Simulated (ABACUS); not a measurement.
## Geometry relaxation, with input and output: CoO (part 3 of 3)

The same run, continued: CoO (2 atoms in the cell); Kohn-Sham DFT of a periodic cell, PBE, PseudoDojo NC SR 0.4.1 PBE standard, spin-polarised (ABACUS 3.10.1); cutoff 1360.57 eV, 8×8×8 k-mesh, fermi-dirac of 0.05 eV, collinear spins. The structure derives from a Materials Project entry. It belongs to a series of runs on one base structure; here: strain_along_c = 0.06.

Geometry of the input (Å; fractional positions):
```
1.5055  0.8176  2.5124
-1.5055  0.8176  2.5124
0.0000  -1.8427  2.5863
Co 0.0000  0.0000  0.0000
O  0.5000  0.5000  0.5000
```

What the program printed, continued
```
----------------------------------------------------------
 E_KohnSham     -339.0569226621      -4613.1060945502
 E_Harris       -339.0569516160      -4613.1064884882
 E_Fermi        0.9712852542         13.2150138404
----------------------------------------------------------

 LCAO ALGORITHM --------------- ION=   1  ELEC=  19--------------------------------
          total magnetism (Bohr mag/cell) = 2.99302
       absolute magnetism (Bohr mag/cell) = 3.01106
                        nelec for spin up = 12.9965
                      nelec for spin down = 10.0035

 Density error is 2.33806765256e-06
----------------------------------------------------------
     Energy           Rydberg                 eV
----------------------------------------------------------
 E_KohnSham     -339.0569226622      -4613.1060945511
 E_Harris       -339.0568661016      -4613.1053250044
 E_Fermi        0.9712846195         13.2150052053
----------------------------------------------------------

 LCAO ALGORITHM --------------- ION=   1  ELEC=  20--------------------------------
          total magnetism (Bohr mag/cell) = 2.99302
       absolute magnetism (Bohr mag/cell) = 3.01106
                        nelec for spin up = 12.9965
                      nelec for spin down = 10.0035

 Density error is 1.47804900415e-06
----------------------------------------------------------
     Energy           Rydberg                 eV
----------------------------------------------------------
 E_KohnSham     -339.0569226623      -4613.1060945521
 E_Harris       -339.0569111257      -4613.1059375889
 E_Fermi        0.9712853233         13.2150147805
----------------------------------------------------------

 LCAO ALGORITHM --------------- ION=   1  ELEC=  21--------------------------------
          total magnetism (Bohr mag/cell) = 2.99302
       absolute magnetism (Bohr mag/cell) = 3.01106
                        nelec for spin up = 12.9965
                      nelec for spin down = 10.0035

 Density error is 1.39698702484e-06
----------------------------------------------------------
     Energy           Rydberg                 eV
----------------------------------------------------------
 E_KohnSham     -339.0569226622      -4613.1060945509
 E_Harris       -339.0569189133      -4613.1060435444
 E_Fermi        0.9712855148         13.2150173856
----------------------------------------------------------

 LCAO ALGORITHM --------------- ION=   1  ELEC=  22--------------------------------
          total magnetism (Bohr mag/cell) = 2.99302
       absolute magnetism (Bohr mag/cell) = 3.01106
                        nelec for spin up = 12.9965
                      nelec for spin down = 10.0035

 Density error is 6.35087247116e-07
----------------------------------------------------------
     Energy           Rydberg                 eV
----------------------------------------------------------
 E_KohnSham     -339.0569226621      -4613.1060945500
 E_Harris       -339.0569085885      -4613.1059030694
 E_Fermi        0.9712854186         13.2150160771
----------------------------------------------------------

 LCAO ALGORITHM --------------- ION=   1  ELEC=  23--------------------------------
          total magnetism (Bohr mag/cell) = 2.99302
       absolute magnetism (Bohr mag/cell) = 3.01106
                        nelec for spin up = 12.9965
                      nelec for spin down = 10.0035

 Density error is 2.74482017205e-07
----------------------------------------------------------
     Energy           Rydberg                 eV
----------------------------------------------------------
 E_KohnSham     -339.0569226622      -4613.1060945516
 E_Harris       -339.0569208729      -4613.1060702059
 E_Fermi        0.9712856754         13.2150195706
----------------------------------------------------------

 LCAO ALGORITHM --------------- ION=   1  ELEC=  24--------------------------------
          total magnetism (Bohr mag/cell) = 2.99302
       absolute magnetism (Bohr mag/cell) = 3.01106
                        nelec for spin up = 12.9965
                      nelec for spin down = 10.0035

 Density error is 2.1170274367e-07
----------------------------------------------------------
     Energy           Rydberg                 eV
----------------------------------------------------------
 E_KohnSham     -339.0569226621      -4613.1060945497
 E_Harris       -339.0569159116      -4613.1060027050
 E_Fermi        0.9712856175         13.2150187839
----------------------------------------------------------

 LCAO ALGORITHM --------------- ION=   1  ELEC=  25--------------------------------
          total magnetism (Bohr mag/cell) = 2.99302
       absolute magnetism (Bohr mag/cell) = 3.01106
                        nelec for spin up = 12.9965
                      nelec for spin down = 10.0035

 Density error is 1.09268249656e-07
----------------------------------------------------------
     Energy           Rydberg                 eV
----------------------------------------------------------
 E_KohnSham     -339.0569226622      -4613.1060945516
 E_Harris       -339.0569211976      -4613.1060746247
 E_Fermi        0.9712857083         13.2150200195
----------------------------------------------------------

 LCAO ALGORITHM --------------- ION=   1  ELEC=  26--------------------------------
          total magnetism (Bohr mag/cell) = 2.99302
       absolute magnetism (Bohr mag/cell) = 3.01106
                        nelec for spin up = 12.9965
                      nelec for spin down = 10.0035

 Density error is 6.3694067632e-08
----------------------------------------------------------
     Energy           Rydberg                 eV
----------------------------------------------------------
 E_KohnSham     -339.0569226621      -4613.1060945499
 E_KS(sigma->0) -339.0557506830      -4613.0901489560
 E_Harris       -339.0569229067      -4613.1060978773
 E_band         -23.4853300645       -319.5343082877
 E_one_elec     -158.7413807704      -2159.7872868644
 E_Hartree      93.3086507897        1269.5293234316
 E_xc           -64.4186952124       -876.4613126143
 E_Ewald        -209.2031535108      -2846.3549273150
 E_entropy(-TS) -0.0023439582        -0.0318911877
 E_descf        0.0000000000         0.0000000000
 E_exx          0.0000000000         0.0000000000
 E_Fermi        0.9712857599         13.2150207206
----------------------------------------------------------

 charge density convergence is achieved
 final etot is -4613.1060945 eV
 EFERMI = 13.215020721 eV

 STATE ENERGY(eV) AND OCCUPATIONS    NSPIN == 2
SPIN UP :
 1/150 kpoint (Cartesian) = 0.0000 0.0000 0.0000 (584 pws)
       1       -83.5410     0.00195312
       2       -46.9872     0.00195312
       3       -46.8795     0.00195312
       4       -46.8116     0.00195312
       5       -6.61050     0.00195312
       6        9.79832     0.00195312
       7        9.82036     0.00195312
       8        9.87580     0.00195312
       9        10.0476     0.00195312
      10        10.1108     0.00195312
      11        10.1155     0.00195312
      12        10.2336     0.00195312
      13        10.3703     0.00195312
      14        13.9937    3.36516e-10
      15        30.2595        0.00000
      16        31.1731        0.00000
      17        31.4618        0.00000

 2/150 kpoint (Cartesian) = 0.041515 0.023969 0.017077 (580 pws)
       1       -83.5405     0.00781250
       2       -46.9891     0.00781250
       3       -46.8802     0.00781250
       4       -46.8152     0.00781250
       5       -6.45864     0.00781250
       6        8.86371     0.00781250
       7        8.91140     0.00781250
       8        9.03154     0.00781250
       9        9.97245     0.00781250
      10        10.2189     0.00781250
      11        10.4997     0.00781250
      12        11.0637     0.00781250
      13        11.1933     0.00781250
      14        15.0071    2.12225e-18
      15        27.7495        0.00000
      16        29.5093        0.00000
      17        30.7253        0.00000

 3/150 kpoint (Cartesian) = 0.083031 0.047938 0.034154 (575 pws)
       1       -83.5393     0.00781250
       2       -46.9938     0.00781250
       3       -46.8820     0.00781250
       4       -46.8238     0.00781250
       5       -6.06858     0.00781250
       6        7.29684     0.00781250
       7        7.99815     0.00781250
       8        8.10446     0.00781250
       9        10.2336     0.00781250
      10        10.4588     0.00781250
      11        10.7825     0.00781250
      12        12.0541     0.00781250
      13        12.1732     0.00781250
      14        16.6514    1.10768e-32
      15        24.6832        0.00000
      16        27.5693        0.00000
      17        28.7831        0.00000

 4/150 kpoint (Cartesian) = 0.12455 0.071907 0.051231 (580 pws)
       1       -83.5381     0.00781250
       2       -46.9988     0.00781250
       3       -46.8837     0.00781250
       4       -46.8322     0.00781250
       5       -5.63639     0.00781250
       6        5.98534     0.00781250
       7        7.43084     0.00781250
       8        7.54169     0.00781250
       9        10.5090     0.00781250
      10        10.7033     0.00781250
      11        11.1590     0.00781250
      12        12.7591     0.00781164
      13        12.8846     0.00780198
      14        17.7188    5.93765e-42
      15        22.8009    4.27796e-86
      16        25.9733        0.00000
      17        27.1576        0.00000

 5/150 kpoint (Cartesian) = 0.16606 0.095875 0.068308 (583 pws)
       1       -83.5376     0.00390625
       2       -47.0010     0.00390625
       3       -46.8845     0.00390625
       4       -46.8356     0.00390625
       5       -5.44150     0.00390625
       6        5.48495     0.00390625
       7        7.23458     0.00390625
       8        7.34707     0.00390625
       9        10.6275     0.00390625
      10        10.8077     0.00390625
      11        11.3591     0.00390625
      12        13.0199     0.00382887
      13        13.1507     0.00306113
      14        17.9359    3.86342e-44
      15        22.2869    6.22296e-82
      16        25.3772        0.00000
      17        26.5482        0.00000

 6/150 kpoint (Cartesian) = 0.0000 0.047938 0.034154 (575 pws)
       1       -83.5404     0.00390625
       2       -46.9915     0.00390625
       3       -46.8815     0.00390625
       4       -46.8133     0.00390625
       5       -6.40928     0.00390625
       6        8.04306     0.00390625
       7        9.21659     0.00390625
       8        9.54117     0.00390625
       9        9.87150     0.00390625
      10        10.0830     0.00390625
      11        10.7400     0.00390625
      12        10.9616     0.00390625
      13        10.9647     0.00390625
      14        15.4818    7.99816e-23
      15        27.7606        0.00000
      16        28.7932        0.00000
      17        29.9893        0.00000

[... levels at 294 further k points ...]

-------------------------------------------------
 Total Magnetism (uB)
-------------------------------------------------
                        Co1         2.6816370322
                         O1         0.3113805944
-------------------------------------------------

 correction force for each atom along direction 1 is 1.50365e-14
 correction force for each atom along direction 2 is -7.58275e-15
 correction force for each atom along direction 3 is 1.96838e-14
------------------------------------------------------------------------------------------
 TOTAL-FORCE (eV/Angstrom)
------------------------------------------------------------------------------------------
                       Co1         0.0000000000         0.0000000000         0.0000000000
                        O1         0.0000000000         0.0000000000         0.0000000000
------------------------------------------------------------------------------------------

----------------------------------------------------------------
 TOTAL-STRESS (KBAR)
----------------------------------------------------------------
       -88.2530314392         0.0000000000         0.0000000000
         0.0000000000       -87.0616001381         6.9613842959
         0.0000000000         6.9613842959       -92.9419061993
----------------------------------------------------------------
 TOTAL-PRESSURE: -89.418846 KBAR

 Largest gradient in force is 0.000000 eV/A.
 Threshold is 0.005000 eV/A.

 Relaxation is converged!

 --------------------------------------------
 !FINAL_ETOT_IS -4613.1060945498529691 eV
 --------------------------------------------
```

Standard output
```
ABACUS v3.10.1

               Atomic-orbital Based Ab-initio Computation at UStc

%%%%%%%%%%%%%%%%%%%%%%%%%%%%%%%%%%%%%%%%%%%%%%%%%%%%%%%%%%%%%%%%%%%%%%%%%%%%%%%%%%%%%%%%%%%%%%%%%%%%%%%%%
 Warning: the number of valence electrons in pseudopotential > 9 for Co: [Ar] 3d7 4s2
 Pseudopotentials with additional electrons can yield (more) accurate outcomes, but may be less efficient.
 If you're confident that your chosen pseudopotential is appropriate, you can safely ignore this warning.
%%%%%%%%%%%%%%%%%%%%%%%%%%%%%%%%%%%%%%%%%%%%%%%%%%%%%%%%%%%%%%%%%%%%%%%%%%%%%%%%%%%%%%%%%%%%%%%%%%%%%%%%%

 UNIFORM GRID DIM        : 40 * 40 * 40
 UNIFORM GRID DIM(BIG)   : 8 * 8 * 8
 ---------------------------------------------------------
 Ion relaxation calculations
 ---------------------------------------------------------
 SPIN    KPOINTS         PROCESSORS  THREADS     NBASE
 2       300             4           4           39
 ---------------------------------------------------------
 Use Systematically Improvable Atomic bases
 ---------------------------------------------------------
 ELEMENT ORBITALS        NBASE       NATOM       XC
 Co      3s2p2d1f-7au    26          1
 O       2s2p1d-6au      13          1
 ---------------------------------------------------------
 Initial plane wave basis and FFT box
 ---------------------------------------------------------
 -------------------------------------------
 STEP OF RELAXATION : 1
 -------------------------------------------
 START CHARGE      : atomic
 ITER      TMAG       AMAG        ETOT/eV          EDIFF/eV         DRHO
 GE1      2.84e+00   2.84e+00  -4.61224534e+03   0.00000000e+00   9.5191e-02
 GE2      2.99e+00   3.01e+00  -4.61308017e+03  -8.34836097e-01   4.3538e-02
 GE3      2.97e+00   2.99e+00  -4.61309858e+03  -1.84067122e-02   2.2112e-02
 GE4      3.00e+00   3.02e+00  -4.61309616e+03   2.41948603e-03   1.0983e-02
 GE5      2.99e+00   3.01e+00  -4.61310534e+03  -9.17558910e-03   4.9795e-03
 GE6      2.99e+00   3.01e+00  -4.61310669e+03  -1.35368428e-03   2.9194e-03
 GE7      2.99e+00   3.01e+00  -4.61310669e+03  -6.69962945e-07   2.9276e-03
 GE8      2.99e+00   3.01e+00  -4.61310570e+03   9.86807641e-04   2.6820e-03
 GE9      2.99e+00   3.01e+00  -4.61310608e+03  -3.79158533e-04   4.3683e-04
 GE10     2.99e+00   3.01e+00  -4.61310609e+03  -9.86759827e-06   3.3304e-04
 GE11     2.99e+00   3.01e+00  -4.61310609e+03  -4.79308080e-07   2.2881e-04
 GE12     2.99e+00   3.01e+00  -4.61310609e+03  -1.07912415e-06   1.1863e-04
 GE13     2.99e+00   3.01e+00  -4.61310609e+03  -2.07977352e-07   5.8376e-05
 GE14     2.99e+00   3.01e+00  -4.61310609e+03  -4.56805397e-08   1.8412e-05
 GE15     2.99e+00   3.01e+00  -4.61310609e+03  -3.52861191e-08   7.3974e-06
 GE16     2.99e+00   3.01e+00  -4.61310609e+03   2.73008220e-10   6.1024e-06
 GE17     2.99e+00   3.01e+00  -4.61310609e+03  -3.35962523e-09   6.0187e-06
 GE18     2.99e+00   3.01e+00  -4.61310609e+03  -1.87084103e-09   4.1381e-06
 GE19     2.99e+00   3.01e+00  -4.61310609e+03  -8.90950338e-10   2.3381e-06
 GE20     2.99e+00   3.01e+00  -4.61310609e+03  -1.02474757e-09   1.4780e-06
 GE21     2.99e+00   3.01e+00  -4.61310609e+03   1.14694388e-09   1.3970e-06
 GE22     2.99e+00   3.01e+00  -4.61310609e+03   9.53595283e-10   6.3509e-07
 GE23     2.99e+00   3.01e+00  -4.61310609e+03  -1.58081813e-09   2.7448e-07
 GE24     2.99e+00   3.01e+00  -4.61310609e+03   1.84531902e-09   2.1170e-07
 GE25     2.99e+00   3.01e+00  -4.61310609e+03  -1.87161442e-09   1.0927e-07
 GE26     2.99e+00   3.01e+00  -4.61310609e+03   1.74941811e-09   6.3694e-08
----------------------------------------------------------------
 TOTAL-STRESS (KBAR)
----------------------------------------------------------------
       -88.2530314392         0.0000000000         0.0000000000
         0.0000000000       -87.0616001381         6.9613842959
         0.0000000000         6.9613842959       -92.9419061993
----------------------------------------------------------------
 TOTAL-PRESSURE: -89.418846 KBAR

 ETOT DIFF (eV)       : 0.000000
 LARGEST GRAD (eV/A)  : 0.000000
```

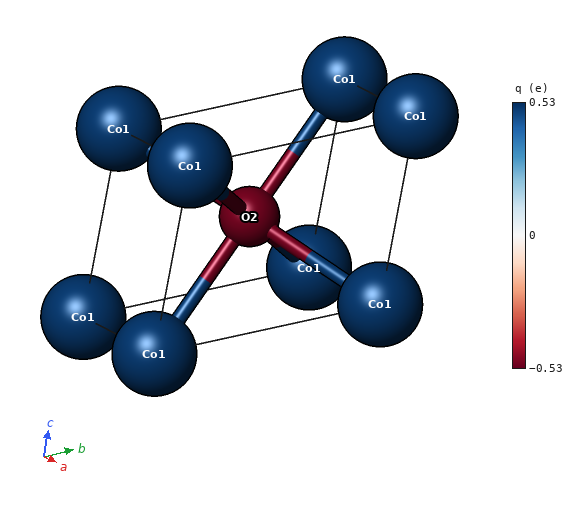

**Figure 1.** Mulliken charges, as the colour of each atom (ball-and-stick view of the reduced cell, seen slightly off an axis; atoms are numbered from 1 in the order of the input). By element: Co +0.50 and O −0.50 e.
